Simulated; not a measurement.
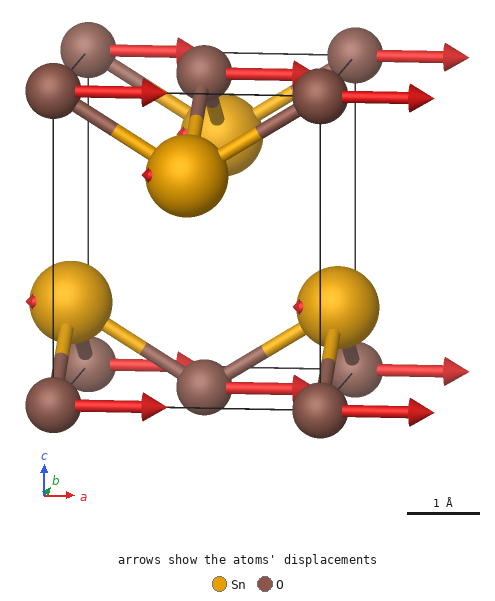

Lattice vibrations of solid SnO relaxed at 5 GPa, at the zone centre. The optical levels lie at 123 (×2), 215, 285 (×2), 360, 362, 490 (×2) cm⁻¹. One mode is drawn. Displacements are drawn as red arrows; their common scale and sign are arbitrary. Style: ball-and-stick. Shown: the cell of the calculation, from a free direction.

Computed with DFT PBE+D3(BJ), scalar-relativistic, plane waves, PAW. Settings: plane-wave cutoff 420 eV; k-point mesh 12 × 12 × 10; occupations fermi dirac; smearing width 0.15 eV; target pressure 5 GPa; no spin polarisation.

The frequencies depend somewhat on the k-mesh and the smearing.

Which of these frequencies is the drawn mode's?

Answer. The level at 285 cm⁻¹. This is the E_u mode (doubly degenerate; one member of the set is drawn), optical level 3 of 6, counted from below, infrared-active by symmetry. The O sublattice moves against the Sn sublattice, along a; it stretches short O–Sn bonds (2.21 Å); the kinetic energy is shared as O 88 %, Sn 12 %. In this calculation the crystal has no gap, so free carriers would screen its infrared response.

The PBE+D3(BJ) phonon run behind this took 3.9 min (wall time) on one thread of Arm Neoverse V1, with a peak memory of 1.6 GiB. Launch command: `dft run input.yaml --threads 1 --pin off --max-ram 3072MiB --backend cpu --events-out ev --progress --plain --runs-dir out`. The host was shared, and the program was a development build.
